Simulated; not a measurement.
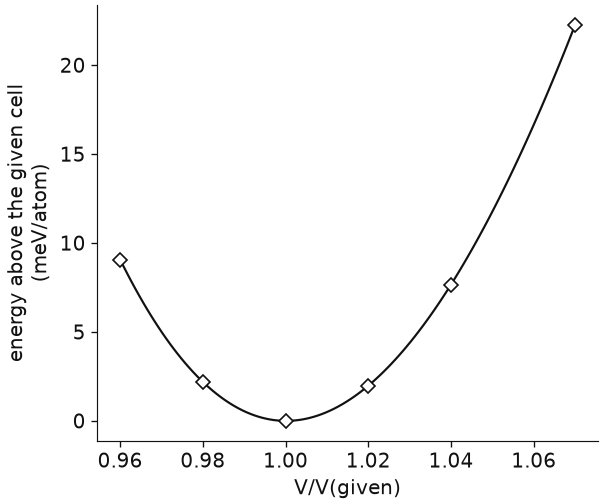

The plot gives the computed energy above the given cell against V/V(given).

Method: plane-wave density functional theory, PAW datasets, Gaussian smearing 0.05 eV: equation of state, the given cell scaled in volume with shape and atoms relaxed at each volume (as far as symmetry leaves them free); third-order Birch-Murnaghan fit. Level: r2SCAN, no spin polarisation.

### For which of these solids was it computed?
A. ZnCu, Pm-3m (No. 221), 12.4 Å³/atom
B. CuCl, F-43m (No. 216), 19.2 Å³/atom
C. Si₂Mo, I4/mmm (No. 139), 13.4 Å³/atom

A, ZnCu: energy above the given cell from 0.00 meV/atom to 22.27 meV/atom, V0 12.45 Å³/atom, B0 134 GPa. The others give: Si₂Mo, energy above the given cell from 0.00 meV/atom to 39.28 meV/atom, V0 13.36 Å³/atom, B0 218 GPa; CuCl, energy above the given cell from 0.00 meV/atom to 14.42 meV/atom, V0 19.22 Å³/atom, B0 56.9 GPa.

Time and hardware: 18 of the runs behind this (inputs of 2 to 3 atoms) needed 0.94 to 25 s of wall time each (median 1.5 s), on 4 threads of Arm Neoverse V2 or Intel Xeon 6975P-C (Granite Rapids). The hosts were shared with other jobs. The program was a development build.
